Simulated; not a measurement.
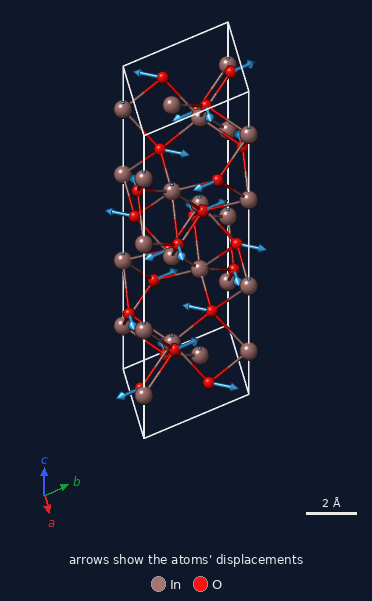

One vibrational mode of a crystal of In$_{2}$O$_{3}$ at the zone centre. The blue arrows give the relative displacements of the atoms. Style: ball-and-stick. Shown: the conventional cell (3 times the calculation's cell), from a free direction. Lengths and directions refer to the drawn axes.

All numbers below come from DFT LDA, scalar-relativistic, plane waves, PAW.

Input
```yaml
crystal:
  lattice:
    - [2.7308926344, 1.5766815976, 4.7907162542]
    - [-2.7308926344, 1.5766815976, 4.7907162542]
    - [0.0, -3.1533631952, 4.7907162542]
  atoms:
    - { symbol: In, position: [0.3576778379, 0.3576778379, 0.3576778379] }
    - { symbol: In, position: [0.1423221621, 0.1423221621, 0.1423221621] }
    - { symbol: In, position: [0.6423221621, 0.6423221621, 0.6423221621] }
    - { symbol: In, position: [0.8576778379, 0.8576778379, 0.8576778379] }
    - { symbol: O, position: [0.5455327428, 0.9544672572, 0.25] }
    - { symbol: O, position: [0.25, 0.5455327428, 0.9544672572] }
    - { symbol: O, position: [0.9544672572, 0.25, 0.5455327428] }
    - { symbol: O, position: [0.4544672572, 0.0455327428, 0.75] }
    - { symbol: O, position: [0.75, 0.4544672572, 0.0455327428] }
    - { symbol: O, position: [0.0455327428, 0.75, 0.4544672572] }
basis:
  ecutwfc: 420
kpoints:
  mp_grid: { grid: [6, 6, 6] }
hamiltonian:
  xc: lda
scf:
  occupations: { method: gaussian, width: 0.05 }
output:
  eigenvalues: true
phonons:
  method: fd
  supercell: [1, 1, 1]
  amplitude: 0.02
  eigenvectors: true
  dielectric: false
```

Launched with:
```bash
dft run input.yaml --threads 2 --pin off --max-ram 5120MiB --backend cpu --events-out ev --progress --plain --runs-dir out
```

Frequencies are those without the non-analytic (LO–TO) term.

> Describe the mode and give its frequency.

This is the A₁g mode at 499 cm⁻¹, optical level 15 of 18, counted from below, Raman-active by symmetry. Atoms of one kind move against one another, with no net shift of any sublattice; it stretches the In–O bonds (2.24 Å); the kinetic energy is shared as O 97 %, In 3 %.

Time and hardware: a run of the LDA phonon calculation behind this took 6.9 min (wall time) on 2 threads of Intel Xeon at 2.5 GHz (Skylake/Cascade Lake), with a peak memory of 0.84 GiB. The host was shared, so the time is rough. The program was a development build.
